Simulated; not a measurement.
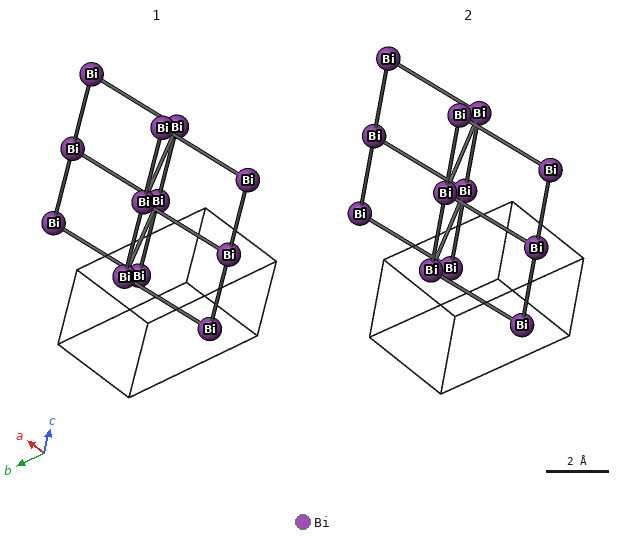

Two geometries of a crystal of Bi (set up in C2/m), drawn at one scale. One is the start of a relaxation, the other its converged end. A ball-and-stick model of the cell of the calculation, repeated 2 × 1 × 3 with one cell outlined, seen from a free direction.

These are results of DFT PBEsol, scalar-relativistic, plane waves, PAW, not measurements. Settings: plane-wave cutoff 420 eV; k-point mesh 10 × 10 × 14; occupations gaussian; smearing width 0.1 eV; no spin polarisation; cell and atoms relaxed; force threshold 0.005 eV/Å; at most 80 steps.

**Which one is relaxed?**

Structure 1 is the relaxed one. After 8 accepted moves (10 points after the start) the energy has fallen by 36.1 meV per cell of the calculation. The largest force component goes from 0.048 to 0.0016 eV/Å. The pressure goes from −2.47 to 0.00 GPa. The line search rejected the trial step at point 6 of the run, counted from 0. The SCF was repeated once at an unchanged geometry on a basis and grid sized afresh for the cell, which shifted the energy by 0.5 meV per cell of the calculation at most. The largest moves relative to the cell, 0.087 Å, are those of Bi atoms. The drawn cell changes as follows: a = b 4.689 → 4.716 Å (+0.6 %), c 3.359 → 3.299 Å (−1.8 %), α 106.2° → 110.0°, β 106.2° → 110.0°, γ 83.8° → 83.5°; the volume changes by −4.8 %. Near-neighbour distances that change, for instance: Bi–Bi 3.446 → 3.252 Å, Bi–Bi 3.359 → 3.299 Å, Bi–Bi 3.281 → 3.239 Å, Bi–Bi 3.212 → 3.230 Å. Bond angles that change, for instance: Bi–Bi–Bi 84.0° → 75.2°, Bi–Bi–Bi 96.0° → 104.8°, Bi–Bi–Bi 155.8° → 149.3°. The space group, which depends on the tolerance, stays C2/m (No. 12). The run took about 6 core-minutes on a shared host.
